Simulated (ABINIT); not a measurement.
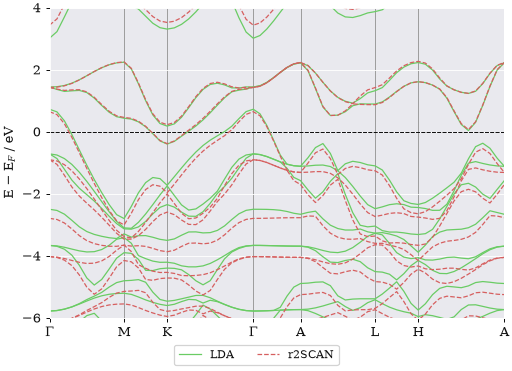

Band structures of TePtSe, space group P3m1, 3 atoms in the cell (a = 3.908 Å, c = 5.342 Å (hexagonal axes)), by two methods on the same cell. Each is counted from its own Fermi level.

### How do the methods compare?

Both give a metal. Levels within 1 eV of the Fermi level in either run differ by 0.10 eV on average and by 0.21 eV at most (between K and Γ). Filled levels 1 to 5 eV under it lie 0.28 eV higher on average in LDA than in r2SCAN.

Settings. LDA: JTH PAW LDA v2.0, no spin polarisation, no spin-orbit coupling, 8×8×5 k mesh, 435 eV cutoff, Fermi-Dirac smearing of 0.05 eV (ABINIT 10.8.3 (patched build)). r2SCAN: JTH PAW PBE v2.0, no spin polarisation, no spin-orbit coupling, 8×8×5 k mesh, 517 eV cutoff, Fermi-Dirac smearing of 0.05 eV (ABINIT 10.8.3 (patched build)).

The cell is at 1 GPa in r2SCAN and −4 GPa in LDA. Spin-orbit coupling is left out, which matters for Pt, Te and Se. The cell comes from a database of computed structures, and whether it is the stable form of this composition wasn't checked. r2SCAN: the PAW data sets were made with another functional.

Wall time of the runs with 3 atoms in the input: LDA band structure, 2 min on one thread of Intel Xeon Platinum 8259CL (Skylake/Cascade Lake); r2SCAN band structure, 5.3 min on one thread of Intel Xeon Platinum 8488C (Sapphire Rapids). The times give a sense of scale, and aren't a controlled comparison. The hosts were shared with other jobs, which can slow a run.
